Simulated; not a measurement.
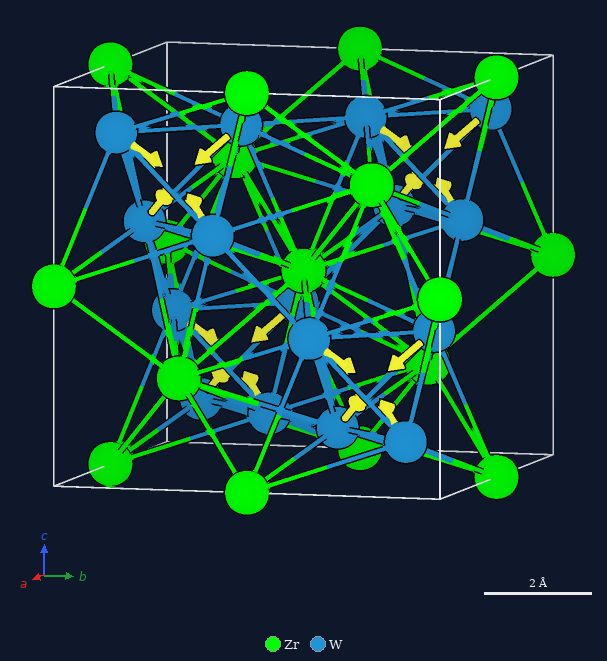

One vibrational mode of solid ZrW2 at the zone centre. The yellow arrows give the relative displacements of the atoms. Style: ball-and-stick. Shown: the conventional cell (4 times the calculation's cell), slightly off an axis. Lengths and directions refer to the drawn axes.

Computed with DFT PBEsol, scalar-relativistic, plane waves, PAW. Settings: plane-wave cutoff 420 eV; k-point mesh 8 × 8 × 8; occupations fermi dirac; smearing width 0.15 eV; no spin polarisation.

The frequencies depend somewhat on the k-mesh and the smearing.

What mode is this, and where does it lie in the spectrum?

Answer. This is the A₂u mode at 265 cm⁻¹, the highest optical level, silent by symmetry (neither infrared- nor Raman-active). The Zr atoms stay at rest; atoms of one kind move against one another, with no net shift of their sublattice.

Time and hardware: the PBEsol phonon run behind this needed 98 s of wall time on 2 threads (processor not recorded). The program was a development build.
